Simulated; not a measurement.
Consider Yb3Cu16Ag4 (cell with a defect).

```yaml
crystal:
  lattice:
    - [0.00000, 7.16447, 0.00000]
    - [0.00000, 0.00000, 7.16447]
    - [7.16447, 0.00000, 0.00000]
  atoms:
    - { symbol: Ag, position: [0.26447, 0.26267, 0.23677] }
    - { symbol: Ag, position: [0.73809, 0.26273, 0.76328] }
    - { symbol: Ag, position: [0.26447, 0.73632, 0.76324] }
    - { symbol: Ag, position: [0.73803, 0.73633, 0.23677] }
    - { symbol: Cu, position: [0.62475, 0.37611, 0.37363] }
    - { symbol: Cu, position: [0.12816, 0.37618, 0.87660] }
    - { symbol: Cu, position: [0.62446, 0.87240, 0.87673] }
    - { symbol: Cu, position: [0.12588, 0.87481, 0.37523] }
    - { symbol: Cu, position: [0.37809, 0.62277, 0.37258] }
    - { symbol: Cu, position: [0.87438, 0.62282, 0.87659] }
    - { symbol: Cu, position: [0.37790, 0.12658, 0.87674] }
    - { symbol: Cu, position: [0.87650, 0.12410, 0.37541] }
    - { symbol: Cu, position: [0.62465, 0.62251, 0.62675] }
    - { symbol: Cu, position: [0.12848, 0.62276, 0.12299] }
    - { symbol: Cu, position: [0.62439, 0.12658, 0.12352] }
    - { symbol: Cu, position: [0.12589, 0.12407, 0.62467] }
    - { symbol: Cu, position: [0.37793, 0.37619, 0.62678] }
    - { symbol: Cu, position: [0.87416, 0.37636, 0.12340] }
    - { symbol: Cu, position: [0.37783, 0.87298, 0.12334] }
    - { symbol: Cu, position: [0.87657, 0.87467, 0.62461] }
    - { symbol: Yb, position: [0.00150, 0.49945, 0.49982] }
    - { symbol: Yb, position: [0.50118, 0.99932, 0.50017] }
    - { symbol: Yb, position: [0.00102, 0.99961, 0.99999] }
```

Computed without spin polarisation; no Hubbard U on the f states and no spin–orbit coupling.

Method: DFT PBE, scalar-relativistic, plane waves, PAW.

Predict the valence pseudo-density and electron localisation function between the atoms.

Cu–Ag (2.88 Å): ρ is about 0.2 e/Å³ halfway; the ELF is about 0.20 at the midpoint; no localised pair shows between them.
Yb–Cu (2.98 Å): the density is about 0.15 e/Å³ at the midpoint; the ELF is about 0.10 at the midpoint; no shared electron pair shows on this line.
Cu–Cu (2.54 Å): ρ is about 0.28 e/Å³ halfway; the ELF is about 0.25 at the midpoint: no localised pair shows between them.

Does the calculation give a band gap?

It has no gap at the Fermi level in this calculation.

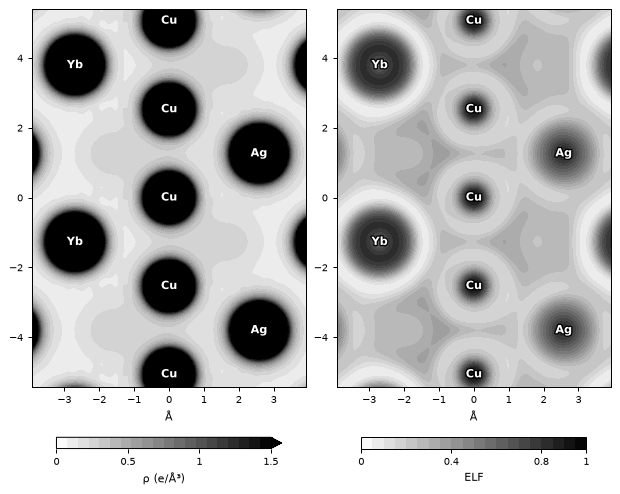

Computed valence pseudo-density and electron localisation function on the (110) plane of the calculation cell, in this order. 

Cost: the PBE relaxation behind this (23 atoms in its input) took 4 min of wall time on 8 threads of Arm Neoverse V2, with a peak memory of 4.2 GiB. Command: `dft run input.yaml --threads 8 --pin off --max-ram 14336MiB --backend cpu --events-out ev --progress --plain --runs-dir out`. The host was shared, and the program was a development build.
